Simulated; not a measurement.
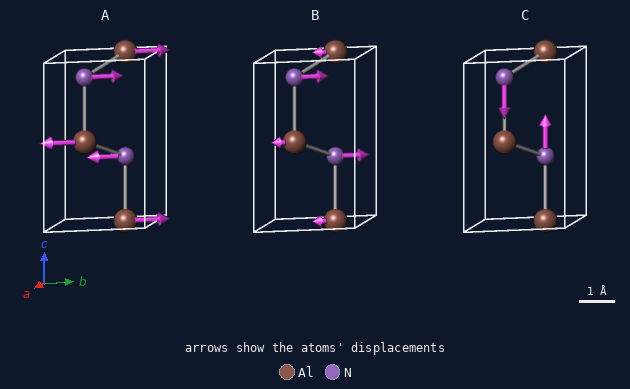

Modes of crystalline AlN relaxed at 5 GPa, space group P6₃mc (No. 186), at the zone centre (one member of each degenerate set). The pink arrows are the displacements of the atoms (eigenvector over the root of the mass), of arbitrary overall length and sign. Style: ball-and-stick. Shown: the cell of the calculation, slightly off an axis.

Method: DFT PBEsol, scalar-relativistic, plane waves, PAW.

Frequencies are those without the non-analytic (LO–TO) term.

> Which are infrared-active and which Raman-active?

A is E₂, Raman-active by symmetry (235 cm⁻¹). B is E₁, infrared- and Raman-active by symmetry (686 cm⁻¹). C is B₁, silent by symmetry (neither infrared- nor Raman-active) (731 cm⁻¹).

Timing: the PBEsol phonon run behind this took 68 s of wall time on one thread of Intel Xeon 6975P-C (Granite Rapids), with a peak memory of 0.75 GiB. The host was shared with other jobs. The program was a development build.
